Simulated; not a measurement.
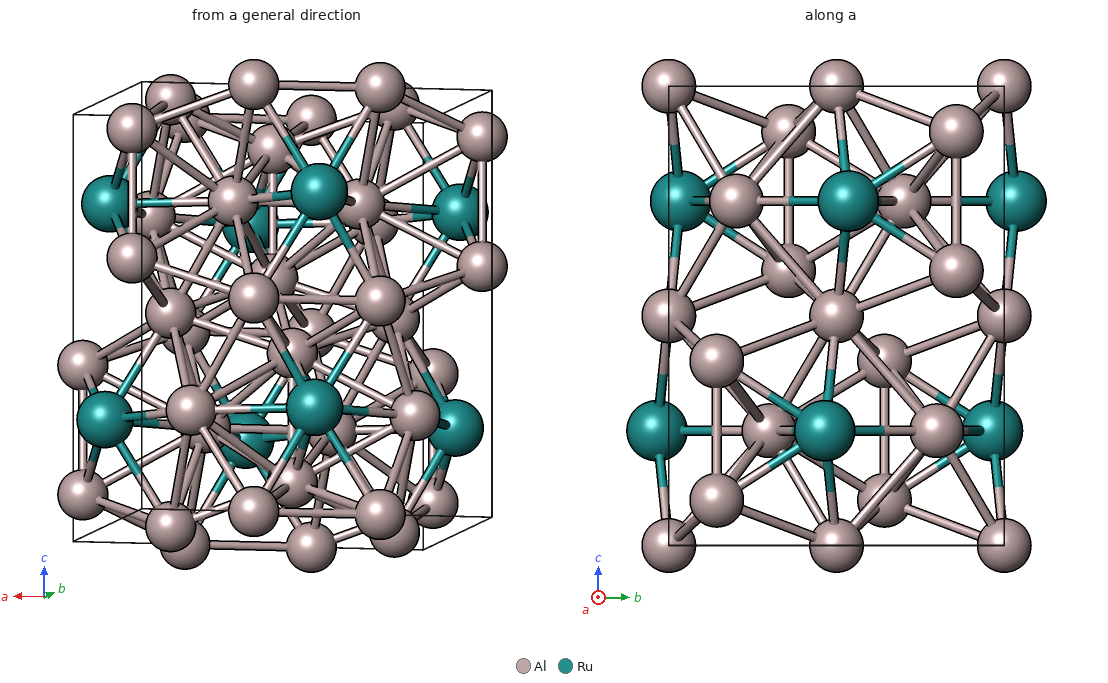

The structure above is drawn in ball-and-stick style and viewed from a general direction and along the a axis. The frame is the conventional unit cell; atoms at its boundary are shown with their periodic copies.

Connected in the drawing: Al–Al up to 2.96 Å, Al–Ru up to 2.87 Å (cut-off distances).

Work out the formula from the picture.

Al$_{6}$Ru. The cell holds 24 Al, 4 Ru, counting shared atoms by their share.

State the lattice type.

Base-centred orthorhombic.

The structure was taken from a structure listed in the Materials Project. Earlier steps of the study, as a rule a relaxation of our own, may have changed the cell and positions, so they can lie some per cent off the listed ones. A calculation with the program used it as input.

Cost: the r2SCAN single point behind this (14 atoms in its input) took 68 s (wall time) on 4 threads of virtual AMD Turin (Zen 5), with a peak memory of 2.4 GiB. The host was shared with other jobs. The program was a development build.
